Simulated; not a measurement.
Consider InSb.

Space group F-43m; the calculation finds a residual pressure of about 3 GPa at this fixed cell. No gap opens at this level; semilocal functionals can close small gaps. Spin-orbit coupling, left out here, splits and shifts the levels of such heavy elements, by tenths of an eV up to several eV.

```
In Sb
1.0
     6.47820    0.00000    0.00000
     0.00000    0.00000   -6.47820
     0.00000    6.47820    0.00000
In Sb
4 4
Direct
  0.50000 0.50000 0.00000
  0.00000 0.50000 0.50000
  0.00000 0.00000 0.00000
  0.50000 0.00000 0.50000
  0.25000 0.75000 0.25000
  0.75000 0.75000 0.75000
  0.75000 0.25000 0.25000
  0.25000 0.25000 0.75000
```

All numbers below come from DFT PBE, scalar-relativistic, plane waves, PAW.

Question: Which states lie at the band edges, or at the Fermi level if it is a metal?

Answer: The calculation finds no gap at the Fermi level. The states at the Fermi level: Sb 5p (80 %) and In 5p (15 %) by Löwdin projection on a minimal orbital set; in space Sb about 75 % and In about 25 %.

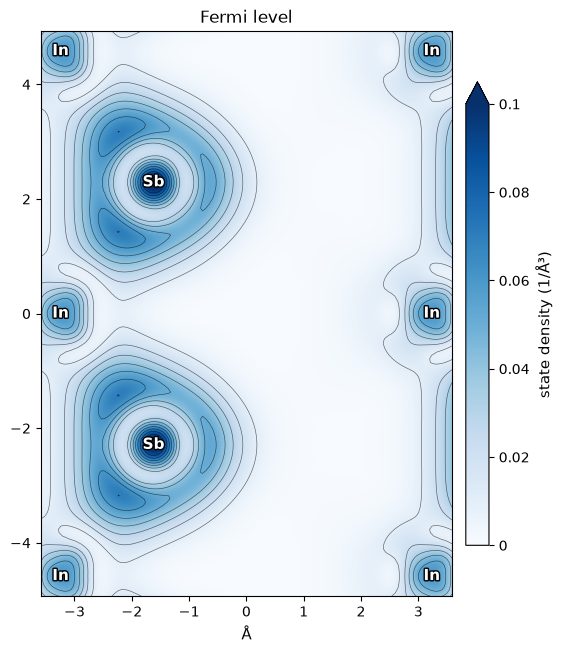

Computed densities of these states (window −0.25 to +0.25 eV about the Fermi level) on the (101) plane of the conventional cell.

The plotted fields are those of the smooth pseudo-waves, so they aren't physical inside the PAW spheres.

Of two timed runs behind this (inputs of 2 atoms), the shorter took 3.1 s of wall time and the longer 15 s, on 2 threads of Intel Xeon Platinum 8259CL (Skylake/Cascade Lake). Launch command: `dft run input.yaml --threads 2 --pin off --max-ram 4096MiB --backend cpu --events-out ev --progress --plain --runs-dir out`. The hosts were shared with other jobs. The program was a development build.
